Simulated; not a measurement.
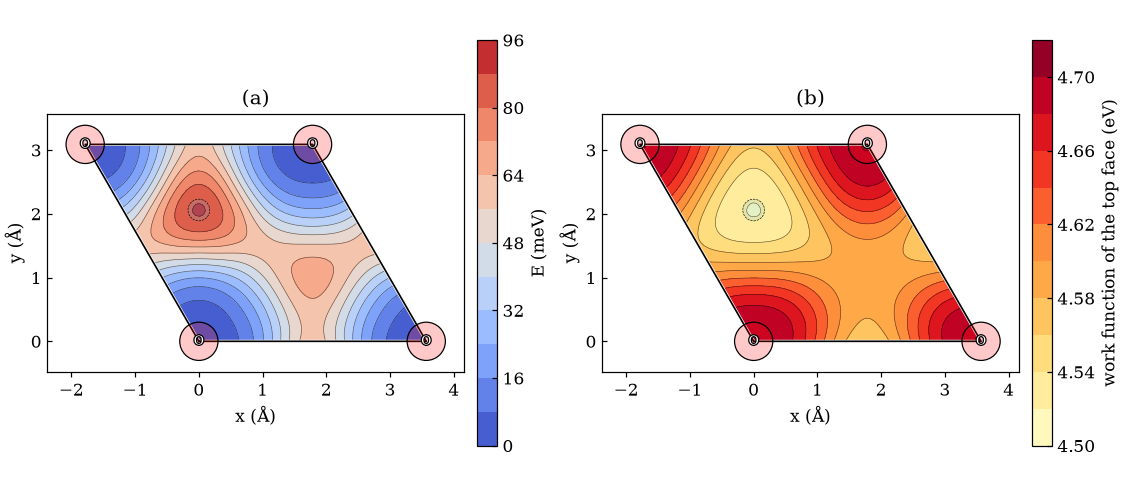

Ag on a HfO₂(111) slab cut from the Fm-3m phase, its upper half relaxed before the scan (6 atoms of substrate and one adsorbate in a 1 × 1 cell). 
- Ag is moved over the surface cell; relaxed at each place: the height of the adsorbate's atoms; substrate rigid; the origin of the map has the adsorbate above O6.
- Places are given modulo a cell vector. The map is drawn in real space over the plane of the surface.
- The scan uses a 6 × 6 grid; 10 points were computed and 26 follow by symmetry.
- Energies are in meV, from the lowest grid point.
- With one adsorbate in each 1 × 1 cell, its nearest image is 3.6 Å away, so neighbouring adsorbates interact.
- Method: DFT PBEsol, scalar-relativistic, plane waves, PAW. Settings: cutoff 420 eV, k-mesh 9×9×1, gaussian smearing 0.05 eV, spin-polarised.

Panel (a) is the energy and panel (b) the computed work function of the top face on the same grid.

In the figure: filled contours, labelled circles for the atoms of the top layer and small ones for the second layer, the outline of one cell of the plane. Between grid points the surface is interpolated.

How does the work function of the top face vary over the map, and what is it at the lowest grid point?

It runs from 4.52 eV at a threefold hollow over a second-layer Hf atom, (2/6, 4/6) of the cell vectors to 4.70 eV at the top site over a surface O atom, (0/6, 0/6) of the cell vectors. At the lowest grid point, the top site over a surface O atom, (0/6, 0/6) of the cell vectors, it is 4.70 eV.

PAW datasets: the set soft_1.

Cost: the run behind this (7 atoms in its input) took 8.4 min (wall time) on 2 threads of AMD EPYC 9R45 (Zen 5). The command was `dft run input.yaml --threads 2 --pin off --max-ram 6144MiB --backend cpu --events-out ev --progress --plain --runs-dir out`. The host was shared with other jobs. The program was a development build.
